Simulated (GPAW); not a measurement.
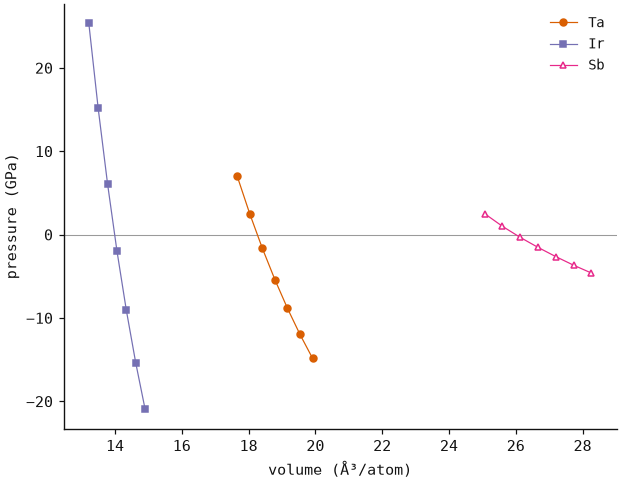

Plotted: pressure against volume, with one curve for each element, for Ir, Sb and Ta (all in space group Fm-3m (No. 225)).

Method: PAW DFT in plane waves, on a grid or in atomic orbitals, no spin polarisation; energies at scaled volumes of the given cell, shape and fractions fixed, counted from the fit's minimum, third-order Birch-Murnaghan fit (GPAW 26.7.0). Level: PBEsol.

- occupations: Fermi–Dirac
- smearing width: 0.05 eV
- potentials: PAW data sets made by gpaw setup for the functional
- wave cutoff: 600 eV

Settings that differ: Ta: k mesh 11×11×11; Ir: k mesh 12×12×12; Sb: k mesh 10×10×10.

Question: Order the curves by fitted equilibrium volume, smallest first.

Answer: Ir 13.993, Ta 18.259, Sb 26.011 Å³/atom.

Question: Order the curves by fitted bulk modulus, smallest first.

Answer: Sb 63.3, Ta 198.6, Ir 387.2 GPa.

The computed values:

Ta:
```tsv
volume (Å³/atom)	pressure (GPa)
17.66	6.98
18.04	2.47
18.41	-1.65
18.79	-5.41
19.16	-8.85
19.54	-11.99
19.92	-14.84
```

Ir:
```tsv
volume (Å³/atom)	pressure (GPa)
13.22	25.36
13.50	15.13
13.78	6.06
14.06	-1.98
14.34	-9.10
14.62	-15.40
14.90	-20.97
```

Sb:
```tsv
volume (Å³/atom)	pressure (GPa)
25.07	2.51
25.60	0.99
26.13	-0.34
26.67	-1.54
27.20	-2.65
27.73	-3.68
28.27	-4.62
```

Run times: 3 timed runs behind this (PBEsol equation of state) needed 48 to 68 s of wall time each, on one thread of Arm Neoverse V1 or Arm Neoverse V2. The hosts were shared with other jobs, which can slow a run.
